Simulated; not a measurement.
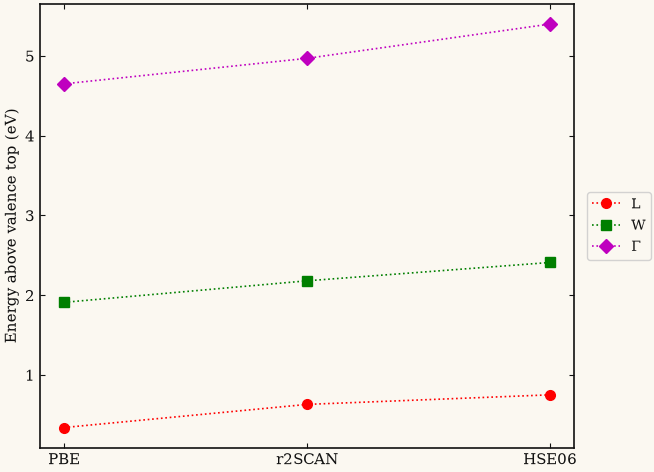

Lowest conduction level at each named k point, counted from the valence-band top at L, by several methods on one cell of PbSe, space group I4/mmm (No. 139), 2 atoms in the primitive cell, relaxed with r2SCAN+rVV10, then under +0.46 % biaxial xy strain; a = 4.361 Å, c = 6.139 Å (tetragonal axes). All runs are without spin-orbit coupling and carry no moments. Points keep the names that they have in the unstrained cell. The names follow the standardised cell of this lattice; in reduced coordinates of the cell that was run, L is (0.5, 0.5, 0.5) and W is (0.5, 0.25, 0.75).

Does HSE06 shift these levels rigidly from PBE?

The shifts are +0.41 eV at L, +0.50 eV at W and +0.75 eV at Γ, and at points that aren't plotted +0.45 eV (X), +0.59 eV (U) and +0.58 eV (K): over the named points that both runs hold, a spread of 0.34 eV on a mean of 0.55 eV, so one shift doesn't describe them.

How do the methods rank at L?

From low to high: PBE 0.34, r2SCAN 0.63, HSE06 0.75 eV.

Do the methods agree on which of these conduction levels is lowest?

Yes: all put it at L.

```csv
method,program,L (eV),W (eV),Γ (eV)
PBE,unnamed code,0.34,1.91,4.65
r2SCAN,unnamed code,0.63,2.18,4.97
HSE06,unnamed code,0.75,2.41,5.40
```

Settings. PBE: built-in PAW set, 8×8×8 k mesh, 420 eV cutoff, Fermi-Dirac smearing of 0.02 eV. r2SCAN: built-in PAW set, 8×8×8 k mesh, 500 eV cutoff, fixed occupations. HSE06: built-in PAW set, 6×6×6 k mesh, 420 eV cutoff, fixed occupations.

The usual form of PbSe is rocksalt. Spin-orbit coupling is left out, which matters for Pb and Se. r2SCAN and HSE06: the PAW data sets were made with another functional. The names follow the standardised cell of this lattice; in reduced coordinates of the cell that was run, X is (0.5, 0, 0.5), U is (0.625, 0.25, 0.625) and K is (0.375, 0.375, 0.75).

Wall time of the runs with 2 atoms in the input: PBE single point, 1.2 s; r2SCAN single point, 3.4 s; HSE06 single point, 52 s. They ran on 4 threads of Arm Neoverse V1. Launch command: `dft run input.yaml --threads 4 --pin off --max-ram 5529MiB --backend cpu --events-out ev --progress --plain --runs-dir out`. The times give a sense of scale, and aren't a controlled comparison. The hosts were shared with other jobs. The program was a development build.
